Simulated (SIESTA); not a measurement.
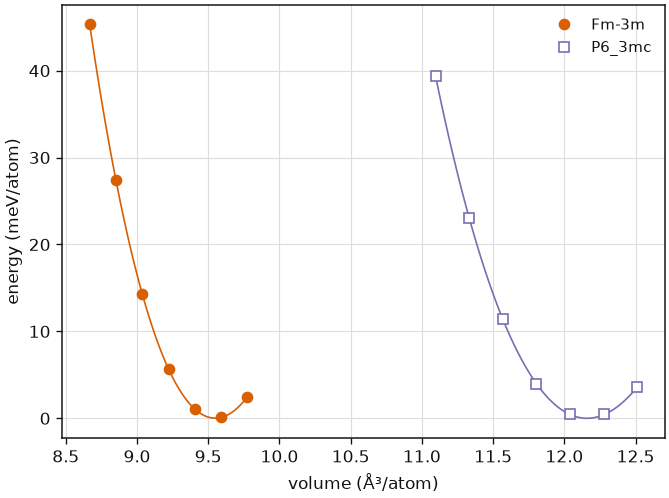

The plot gives the computed energy against volume, with one curve for each structure, for MgO. Each energy curve has its own zero, so the curves don't rank the structures.

Method: DFT in numerical atomic orbitals with pseudopotentials, no spin polarisation; energies at scaled volumes of the given cell, shape and fractions fixed, counted from the fit's minimum, third-order Birch-Murnaghan fit (SIESTA 5.4.2). Level: PBEsol.

- occupations: Fermi–Dirac
- smearing width: 0.05 eV
- potentials: PseudoDojo 0.4 standard, converted to PSML, two zetas on semicore shells

Settings that differ: Fm-3m: k mesh 11×11×11; P6_3mc: k mesh 9×9×6.

Order the curves by fitted equilibrium volume, smallest first.

Answer. Fm-3m 9.549, P6_3mc 12.159 Å³/atom.

Order the curves by fitted bulk modulus, smallest first.

Answer. P6_3mc 117.6, Fm-3m 152.3 GPa.

Limits of the calculation: mulliken charges mean little with such far-reaching orbitals.

Timing: of two timed runs behind this (PBEsol equation of state; inputs of 2 to 4 atoms), the shorter needed 3.4 min of wall time and the longer 4.3 min, on one thread of Arm Neoverse V2. The hosts were shared with other jobs, which can slow a run.
